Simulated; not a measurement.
**HfSi₁₅: geometry relaxation (part 2 of 2)**

The same run, continued: HfSi₁₅ (defect cell, 16 atoms in the cell); DFT PBE, scalar-relativistic, plane waves, PAW, no spin polarisation; cutoff 420 eV, 2×2×2 k-mesh, Gaussian smearing of 0.01 eV. The structure derives from a Materials Project entry. It belongs to a series of runs on one base structure; here: Hf on a Si site (b), charge +0, atoms relaxed at the host's cell.

Geometry of the input (Å; fractional positions):
```
0.0000  5.4701  -5.4701
5.4701  5.4701  0.0000
5.4701  0.0000  -5.4701
Hf 0.3750  0.3750  0.3750
Si 0.3750  0.8750  0.3750
Si 0.8750  0.3750  0.3750
Si 0.8750  0.8750  0.3750
Si 0.3750  0.3750  0.8750
Si 0.3750  0.8750  0.8750
Si 0.8750  0.3750  0.8750
Si 0.8750  0.8750  0.8750
Si 0.5000  0.5000  0.0000
Si 0.5000  -0.0000  0.0000
Si 1.0000  0.5000  0.0000
Si 1.0000  -0.0000  0.0000
Si 0.5000  0.5000  0.5000
Si 0.5000  -0.0000  0.5000
Si 1.0000  0.5000  0.5000
Si 1.0000  0.0000  0.5000
```

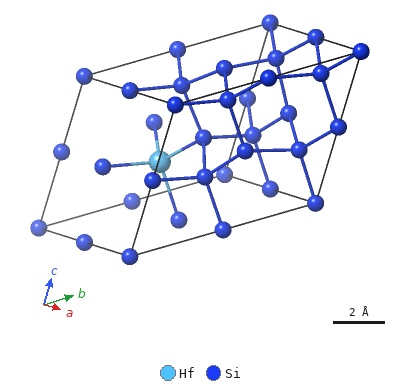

The geometry at step 2 of the log (ball-and-stick view of the cell of the calculation, seen slightly off an axis).

Output, continued
```
SCF iter   1: F=—  HF=-25254.747423 eV  |F-HF|=—  |Δ(HF+E_count)|=         —  Δρ=2.42e-3  dr2=2.71e-2  ethr=3.17e-4  ⟨swp⟩=3.0  Hψ=331  notcnv=0  defer=25
preconditioner: auto → Resta (q_TF=auto, 2.183 Å⁻¹)  ε∞=5.5  [insulator: Δε(μ)=0.033 eV  Ē_g=8.505 eV  σ=0.010 eV  W_gap=0.98  n_scr=58 (ndim 8)  ℏωp=18.1 eV  f_vac=0.000  D(μ)=6.36/eV (n_scr^D=26)  ε∞_Penn≈5.5]
SCF iter   2: F=—  HF=-25254.743820 eV  |F-HF|=—  |Δ(HF+E_count)|=   3.60e-3  Δρ=1.01e-3  dr2=3.22e-3  ethr=3.16e-5  ⟨swp⟩=2.7  Hψ=264  notcnv=0  defer=25
SCF iter   3: F=—  HF=-25254.743795 eV  |F-HF|=—  |Δ(HF+E_count)|=   2.52e-5  Δρ=2.83e-4  dr2=3.96e-4  ethr=3.75e-6  ⟨swp⟩=2.3  Hψ=295  notcnv=0  defer=25
SCF iter   4: F=—  HF=-25254.743687 eV  |F-HF|=—  |Δ(HF+E_count)|=   1.08e-4  Δρ=1.81e-4  dr2=1.62e-4  ethr=4.61e-7  ⟨swp⟩=2.0  Hψ=283  notcnv=0  defer=25
SCF iter   5: F=—  HF=-25254.743707 eV  |F-HF|=—  |Δ(HF+E_count)|=   1.99e-5  Δρ=8.52e-5  dr2=4.05e-5  ethr=1.89e-7  ⟨swp⟩=3.0  Hψ=270  notcnv=0  defer=25
SCF iter   6: F=-25254.743712 eV  HF=-25254.743714 eV  |F-HF|=1.75e-6  |Δ(HF+E_count)|=   6.99e-6  Δρ=2.25e-5  dr2=2.08e-6  ethr=3.19e-9  ⟨swp⟩=15.7  Hψ=1497  notcnv=0
SCF 3 converged in 6 iterations: F = -25254.743712 eV  dr2 = 2.08e-6
relax step   3: F+E_penalty+E_count = -25254.74371190 eV  Δ(F+E_penalty+E_count) = -2.769e-2 eV  max|allowed force component| = 9.710e-2 eV/Å  Δτ_max = 0.0293 Å  (6 SCF iters, dr2 threshold 2.74e-6 eV, accepted)
SCF iter   1: F=—  HF=-25254.746128 eV  |F-HF|=—  |Δ(HF+E_count)|=         —  Δρ=5.58e-4  dr2=1.92e-3  ethr=1.81e-5  ⟨swp⟩=3.0  Hψ=368  notcnv=0  defer=25
preconditioner: auto → Resta (q_TF=auto, 2.183 Å⁻¹)  ε∞=5.6  [insulator: Δε(μ)=0.031 eV  Ē_g=8.494 eV  σ=0.010 eV  W_gap=0.97  n_scr=58 (ndim 8)  ℏωp=18.1 eV  f_vac=0.000  D(μ)=8.67/eV (n_scr^D=58)  ε∞_Penn≈5.6]
SCF iter   2: F=—  HF=-25254.745859 eV  |F-HF|=—  |Δ(HF+E_count)|=   2.69e-4  Δρ=2.31e-4  dr2=1.92e-4  ethr=2.24e-6  ⟨swp⟩=2.0  Hψ=221  notcnv=0  defer=25
SCF iter   3: F=—  HF=-25254.745851 eV  |F-HF|=—  |Δ(HF+E_count)|=   8.17e-6  Δρ=9.10e-5  dr2=4.38e-5  ethr=2.23e-7  ⟨swp⟩=2.0  Hψ=268  notcnv=0  defer=25
SCF iter   4: F=—  HF=-25254.745850 eV  |F-HF|=—  |Δ(HF+E_count)|=   1.48e-6  Δρ=4.50e-5  dr2=1.01e-5  ethr=5.09e-8  ⟨swp⟩=2.0  Hψ=283  notcnv=0  defer=25
SCF iter   5: F=—  HF=-25254.745848 eV  |F-HF|=—  |Δ(HF+E_count)|=   1.76e-6  Δρ=1.38e-5  dr2=8.12e-7  ethr=1.18e-8  ⟨swp⟩=2.0  Hψ=281  notcnv=0  defer=25
SCF iter   6: F=-25254.745849 eV  HF=-25254.745849 eV  |F-HF|=5.02e-8  |Δ(HF+E_count)|=   6.64e-7  Δρ=4.13e-6  dr2=6.84e-8  ethr=1.16e-10  ⟨swp⟩=14.7  Hψ=1337  notcnv=0
SCF 4 converged in 6 iterations: F = -25254.745849 eV  dr2 = 6.84e-8
relax step   4: F+E_penalty+E_count = -25254.74584860 eV  Δ(F+E_penalty+E_count) = -2.137e-3 eV  max|allowed force component| = 1.919e-2 eV/Å  Δτ_max = 0.0058 Å  (6 SCF iters, accepted)
SCF converged after 6 iterations
Free energy (F): -25254.745849 eV
Harris-Foulkes:  -25254.745849 eV  (|F-HF|=5.02e-8)
Internal energy: -25254.745070 eV  (E = F + TS)
E sigma→0 (E₀):  -25254.745459 eV
Entropy (-TS):   -0.000778 eV (-0.049 meV/atom)
Fermi energy:    7.088544 eV
--- Per-component energies (eV) ---
  E_band       = -171.122743
  E_kinetic    = 1038.318542
  E_local      = -9337.957049  (includes V_loc(G=0)·N_el)
  E_nonlocal   = -852.594996
  E_hartree    = 4283.957901
  E_xc         = -1129.334369
  E_vxc        = -969.159499  (∫ρ·V_xc dr)
  E_paw        = -14621.287691  (= ΣΔE_a)
  E_vpaw       = 1382.350285  (= ΣTr[D̂ρ^β])
  E_aug_tail   = 0.000089  (compensation charges beyond the density's cutoff)
  E_ewald      = -4635.847498
  E_smearing   = -0.000778  (= −TS)
  E_closure    = -0.000000  (closes the sum)
  Σ components = -25254.745849   (vs F -25254.745849, Δ=0.00e0)
--- Forces (eV/Å), atoms counted from 1 ---
  atom   1  Hf     0.00000000     0.00000000    -0.00000000
  atom   2  Si     0.00000000     0.00000000    -0.01918847
  atom   3  Si     0.01918847    -0.00000000     0.00000000
  atom   4  Si     0.00000000    -0.01918847    -0.00000000
  atom   5  Si     0.00000000     0.01918847    -0.00000000
  atom   6  Si    -0.01918847     0.00000000     0.00000000
  atom   7  Si     0.00000000     0.00000000     0.01918847
  atom   8  Si     0.00000000     0.00000000    -0.00000000
  atom   9  Si    -0.00809812     0.00809812     0.00809812
  atom  10  Si    -0.00256924     0.00256924    -0.00256924
  atom  11  Si     0.00256924     0.00256924     0.00256924
  atom  12  Si    -0.00256924    -0.00256924     0.00256924
  atom  13  Si     0.00809812     0.00809812    -0.00809812
  atom  14  Si    -0.00809812    -0.00809812    -0.00809812
  atom  15  Si     0.00809812    -0.00809812     0.00809812
  atom  16  Si     0.00256924    -0.00256924    -0.00256924
  max |Σ_I F_I| component: 2.87e-16 eV/Å
--- Band table (eV) ---
  k-point 0: bands = ["-54.5545", "-23.2873", "-23.2873", "-23.2873", "-4.8180", "-4.5375", "-4.5375", "-4.5375", "-4.5161", "-4.5161", "-4.5161", "-4.4949", "-2.6537", "-2.6537", "-2.6537", "-2.1636", "-0.9087", "-0.9087", "-0.7441", "-0.7441", "-0.7441", "-0.3503", "0.4224", "0.4224", "0.4224", "2.9425", "4.1451", "4.1451", "4.1451", "4.4008", "4.4008", "4.4008", "5.4871", "5.4871", "5.7879", "5.7879", "5.7879", "6.0591", "6.0591", "6.0591", "6.5951", "6.5951", "6.5951", "7.1003", "7.1003", "7.6275", "7.9118", "7.9118", "7.9118", "8.4672", "8.4672", "8.4672", "9.1807", "9.1807", "9.2719", "9.6816", "9.6816", "9.6816", "10.2201"]
  k-point 1: bands = ["-54.5545", "-23.2873", "-23.2873", "-23.2873", "-4.5387", "-4.5375", "-4.5375", "-4.5163", "-4.5163", "-4.5161", "-4.5087", "-4.1573", "-3.9001", "-2.3150", "-2.3150", "-2.3063", "-2.1436", "-2.1436", "-0.8784", "0.4363", "0.5057", "0.5057", "1.0281", "1.0281", "2.3215", "2.9801", "3.1988", "3.3543", "3.3543", "3.4934", "3.4934", "4.1590", "4.5820", "4.5820", "4.6951", "4.8822", "5.2902", "5.2902", "5.9411", "5.9789", "5.9789", "6.7048", "6.7048", "8.2488", "8.2557", "8.2557", "8.3995", "8.3995", "8.4872", "8.6682", "8.9679", "9.4351", "9.4351", "10.2044", "10.2044", "10.7582", "10.7582", "11.3109", "11.5225"]
  k-point 2: bands = ["-54.5545", "-23.2873", "-23.2873", "-23.2873", "-4.5386", "-4.5375", "-4.5375", "-4.5164", "-4.5163", "-4.5163", "-4.5065", "-3.8755", "-3.6923", "-3.0112", "-2.8688", "-2.8688", "-2.0619", "-0.7539", "-0.5450", "-0.5450", "0.3974", "1.5132", "1.5719", "1.5719", "2.4941", "3.0361", "3.1132", "3.1132", "3.1186", "3.1434", "3.1697", "3.6622", "3.6622", "4.6117", "4.8642", "4.8642", "5.2364", "5.2364", "5.4018", "5.4316", "5.5496", "7.0734", "7.0734", "8.0754", "8.1194", "8.4909", "8.7909", "9.2634", "9.2639", "9.2639", "9.6615", "9.6615", "9.6753", "9.7248", "11.3250", "11.3833", "11.4349", "11.4349", "11.6635"]
--- Relaxed structure (4 steps of the walk, 4 accepted, 0 SCFs on fresh bases) ---
  F+E_penalty+E_count = -25254.74584860 eV   max|allowed force component| = 1.919e-2 eV/Å
  atoms:
    - { symbol: Hf, position: [0.37499999999999994, 0.37499999999999994, 0.37499999999999994] }
    - { symbol: Si, position: [0.37283378797345906, 0.8771662120265409, 0.37283378797345906] }
    - { symbol: Si, position: [0.8771662120265409, 0.3728337879734591, 0.37283378797345906] }
    - { symbol: Si, position: [0.877166212026541, 0.8771662120265411, 0.372833787973459] }
    - { symbol: Si, position: [0.37283378797345906, 0.3728337879734591, 0.8771662120265409] }
    - { symbol: Si, position: [0.372833787973459, 0.8771662120265411, 0.877166212026541] }
    - { symbol: Si, position: [0.877166212026541, 0.372833787973459, 0.877166212026541] }
    - { symbol: Si, position: [0.875, 0.875, 0.875] }
    - { symbol: Si, position: [0.5089426082634486, 0.5089426082634486, -0.026827824790345595] }
    - { symbol: Si, position: [0.5012312556021374, -0.00041041853404583106, -0.00041041853404583106] }
    - { symbol: Si, position: [0.9995895814659541, 0.5012312556021373, -0.00041041853404572004] }
    - { symbol: Si, position: [0.9995895814659543, -0.00041041853404583106, -0.0004104185340458866] }
    - { symbol: Si, position: [0.5089426082634486, 0.5089426082634486, 0.5089426082634486] }
    - { symbol: Si, position: [0.5089426082634486, -0.026827824790345567, 0.5089426082634486] }
    - { symbol: Si, position: [0.9731721752096544, 0.5089426082634485, 0.5089426082634486] }
    - { symbol: Si, position: [0.9995895814659541, -0.00041041853404577555, 0.5012312556021374] }
```

Trajectory as extended XYZ (Å, eV, eV/Å), 4 frames, from step=1 to step=4
```
16
Lattice="0.0000 5.4701 -5.4701 5.4701 5.4701 0.0000 5.4701 0.0000 -5.4701" Properties=species:S:1:pos:R:3:forces:R:3 step=1 energy=-25253.70523
Hf    4.1026    4.1026   -4.1026    0.0000   0.0000   0.0000
Si    6.8376    6.8376   -4.1026    0.0000   0.0000   0.1436
Si    4.1026    6.8376   -6.8376   -0.1436   0.0000   0.0000
Si    6.8376    9.5727   -6.8376    0.0000   0.1436   0.0000
Si    6.8376    4.1026   -6.8376    0.0000  -0.1436   0.0000
Si    9.5727    6.8376   -6.8376    0.1436   0.0000   0.0000
Si    6.8376    6.8376   -9.5727    0.0000   0.0000  -0.1436
Si    9.5727    9.5727   -9.5727    0.0000   0.0000   0.0000
Si    2.7350    5.4701   -2.7350   -1.8577   1.8577   1.8577
Si    0.0000    2.7350   -2.7350   -0.0026   0.0026  -0.0026
Si    2.7350    8.2051   -5.4701    0.0026   0.0026   0.0026
Si    0.0000    5.4701   -5.4701   -0.0026  -0.0026   0.0026
Si    5.4701    5.4701   -5.4701    1.8577   1.8577  -1.8577
Si    2.7350    2.7350   -5.4701   -1.8577  -1.8577  -1.8577
Si    5.4701    8.2051   -8.2051    1.8577  -1.8577   1.8577
Si    2.7350    5.4701   -8.2051    0.0026  -0.0026  -0.0026
16
Lattice="0.0000 5.4701 -5.4701 5.4701 5.4701 0.0000 5.4701 0.0000 -5.4701" Properties=species:S:1:pos:R:3:forces:R:3 step=2 energy=-25254.71602
Hf    4.1026    4.1026   -4.1026    0.0000   0.0000   0.0000
Si    6.8376    6.8376   -4.0634    0.0000   0.0000  -0.1616
Si    4.0634    6.8376   -6.8376    0.1616   0.0000   0.0000
Si    6.8376    9.6118   -6.8376    0.0000  -0.1616   0.0000
Si    6.8376    4.0634   -6.8376    0.0000   0.1616   0.0000
Si    9.6118    6.8376   -6.8376   -0.1616   0.0000   0.0000
Si    6.8376    6.8376   -9.6118    0.0000   0.0000   0.1616
Si    9.5727    9.5727   -9.5727    0.0000   0.0000   0.0000
Si    2.6202    5.5849   -2.6202    0.2095  -0.2095  -0.2095
Si   -0.0052    2.7403   -2.7403   -0.0509   0.0509  -0.0509
Si    2.7403    8.2103   -5.4649    0.0509   0.0509   0.0509
Si   -0.0052    5.4649   -5.4649   -0.0509  -0.0509   0.0509
Si    5.5849    5.5849   -5.5849   -0.2095  -0.2095   0.2095
Si    2.6202    2.6202   -5.5849    0.2095   0.2095   0.2095
Si    5.5849    8.0903   -8.0903   -0.2095   0.2095  -0.2095
Si    2.7403    5.4649   -8.2103    0.0509  -0.0509  -0.0509
16
Lattice="0.0000 5.4701 -5.4701 5.4701 5.4701 0.0000 5.4701 0.0000 -5.4701" Properties=species:S:1:pos:R:3:forces:R:3 step=3 energy=-25254.74371
Hf    4.1026    4.1026   -4.1026    0.0000   0.0000   0.0000
Si    6.8376    6.8376   -4.0731    0.0000   0.0000  -0.0971
Si    4.0731    6.8376   -6.8376    0.0971   0.0000   0.0000
Si    6.8376    9.6022   -6.8376    0.0000  -0.0971   0.0000
Si    6.8376    4.0731   -6.8376    0.0000   0.0971   0.0000
Si    9.6022    6.8376   -6.8376   -0.0971   0.0000   0.0000
Si    6.8376    6.8376   -9.6022    0.0000   0.0000   0.0971
Si    9.5727    9.5727   -9.5727    0.0000   0.0000   0.0000
Si    2.6371    5.5680   -2.6371   -0.0188   0.0188   0.0188
Si   -0.0060    2.7410   -2.7410    0.0117  -0.0117   0.0117
Si    2.7410    8.2111   -5.4641   -0.0117  -0.0117  -0.0117
Si   -0.0060    5.4641   -5.4641    0.0117   0.0117  -0.0117
Si    5.5680    5.5680   -5.5680    0.0188   0.0188  -0.0188
Si    2.6371    2.6371   -5.5680   -0.0188  -0.0188  -0.0188
Si    5.5680    8.1072   -8.1072    0.0188  -0.0188   0.0188
Si    2.7410    5.4641   -8.2111   -0.0117   0.0117   0.0117
16
Lattice="0.0000 5.4701 -5.4701 5.4701 5.4701 0.0000 5.4701 0.0000 -5.4701" Properties=species:S:1:pos:R:3:forces:R:3 step=4 energy=-25254.74585
Hf    4.1026    4.1026   -4.1026    0.0000   0.0000   0.0000
Si    6.8376    6.8376   -4.0789    0.0000   0.0000  -0.0192
Si    4.0789    6.8376   -6.8376    0.0192   0.0000   0.0000
Si    6.8376    9.5964   -6.8376    0.0000  -0.0192   0.0000
Si    6.8376    4.0789   -6.8376    0.0000   0.0192   0.0000
Si    9.5964    6.8376   -6.8376   -0.0192   0.0000   0.0000
Si    6.8376    6.8376   -9.5964    0.0000   0.0000   0.0192
Si    9.5727    9.5727   -9.5727    0.0000   0.0000   0.0000
Si    2.6372    5.5679   -2.6372   -0.0081   0.0081   0.0081
Si   -0.0045    2.7395   -2.7395   -0.0026   0.0026  -0.0026
Si    2.7395    8.2096   -5.4656    0.0026   0.0026   0.0026
Si   -0.0045    5.4656   -5.4656   -0.0026  -0.0026   0.0026
Si    5.5679    5.5679   -5.5679    0.0081   0.0081  -0.0081
Si    2.6372    2.6372   -5.5679   -0.0081  -0.0081  -0.0081
Si    5.5679    8.1073   -8.1073    0.0081  -0.0081   0.0081
Si    2.7395    5.4656   -8.2096    0.0026  -0.0026  -0.0026
```

Results in brief

```tsv
quantity	value
outcome	converged
electrons treated	86
free energy	−25254.7458 eV
Fermi energy	7.089 eV
gap on the k-point mesh	0.03 eV
final volume	327.35 Å³
largest force (length of the vector) at the end	0.019 eV/Å
hardware	4 threads of Arm Neoverse V1, 24 GiB of memory available, shared host
wall time	5.4 s (CPU time 20 s)
peak memory	0.67 GiB
```

Notes

Spin–orbit coupling is left out, which matters for Hf. The k-point mesh may be coarse for a cell of this size, so the results may not be converged.
